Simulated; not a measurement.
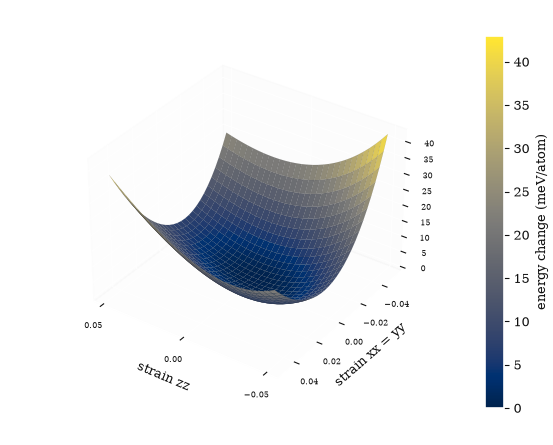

The figure shows the map of the energy change over strain zz and strain xx = yy.

How it was computed, with an electronic-structure code: biaxial strain in the xy plane and strain along z of a crystal, fractional coordinates fixed, by plane-wave density functional theory with PAW datasets, free energies less that of the undisturbed cell, pressure positive in compression. Level: PBEsol, no spin polarisation.

> For which of these solids was it computed?
A. CdAu, Pm-3m (No. 221), 18.6 Å³/atom
B. NaF, Fm-3m (No. 225), 12.5 Å³/atom
C. Ba, Cmmm (No. 65), 81.3 Å³/atom

B, NaF: energy change from 0.00 meV/atom to 42.98 meV/atom. The others give: Ba, energy change from −91 meV/atom to 150 meV/atom; CdAu, energy change from −4 meV/atom to 147 meV/atom.

For Ba, limits of the calculation: reference crystal is not relaxed.

For CdAu, limits of the calculation: reference crystal is not relaxed.

For NaF, limits of the calculation: reference crystal is not relaxed.

Timing: 75 of the runs behind this (PBEsol single point) took 0.62 to 22 s of wall time each (median 8.8 s), on one thread of Arm Neoverse V1 or Arm Neoverse V2. The hosts were shared, and the program was a development build.
